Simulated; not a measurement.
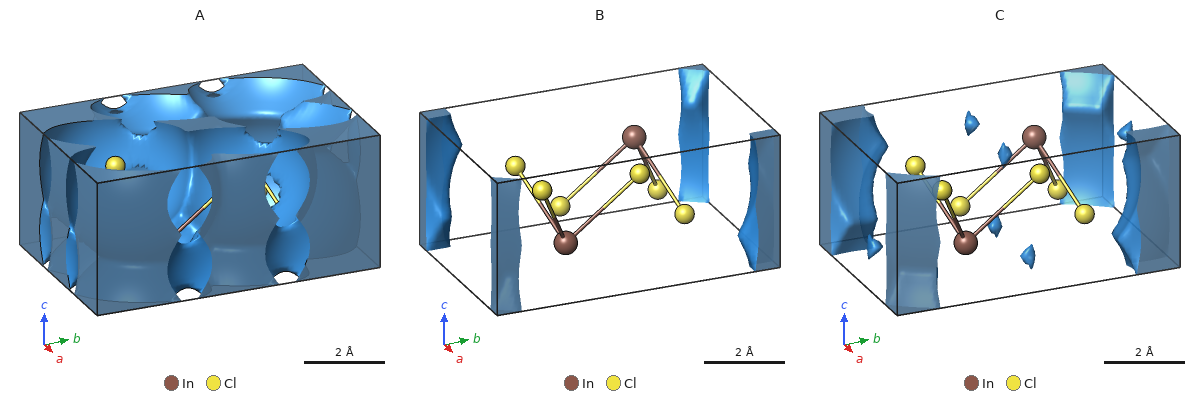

Three surfaces of the space that a probe's centre can reach in InCl3 (P6_3/mmc), computed for probe radii of 0.30, 0.90, 1.35 Å, in shuffled order. Pale faces close the region where the drawn box cuts it.

Atoms are hard spheres with Shannon crystal radii (six-coordinate where tabulated): In 0.94 Å, Cl 1.67 Å.

Source of the atomic positions: the input geometry of an electronic-structure calculation (not necessarily at equilibrium).

```
CELL_PARAMETERS angstrom
9.58868 0.00000 0.00000
-4.79434 8.30404 0.00000
0.00000 0.00000 3.41145
ATOMIC_POSITIONS crystal
In 0.66667 0.33333 0.25000
In 0.33333 0.66667 0.75000
Cl 0.78184 0.21816 0.75000
Cl 0.43633 0.21816 0.75000
Cl 0.78184 0.56367 0.75000
Cl 0.21816 0.78184 0.25000
Cl 0.56367 0.78184 0.25000
Cl 0.21816 0.43633 0.25000
```

Question: Which panel belongs to which radius, and what does each show?

Answer: A: 0.30 Å, a three-dimensional network, 31 % of the volume. C: 0.90 Å, one-dimensional channels along [001], 7.3 % of the volume. B: 1.35 Å, one-dimensional channels along [001], 2.4 % of the volume. The larger the probe, the smaller the space left to it.

Time and hardware: the PBEsol single point behind this (16 atoms in its input) took 1.1 s of wall time on 4 threads of Intel Xeon 6975P-C (Granite Rapids), with a peak memory of 0.67 GiB. The host was shared, so the time is rough. The program was a development build.
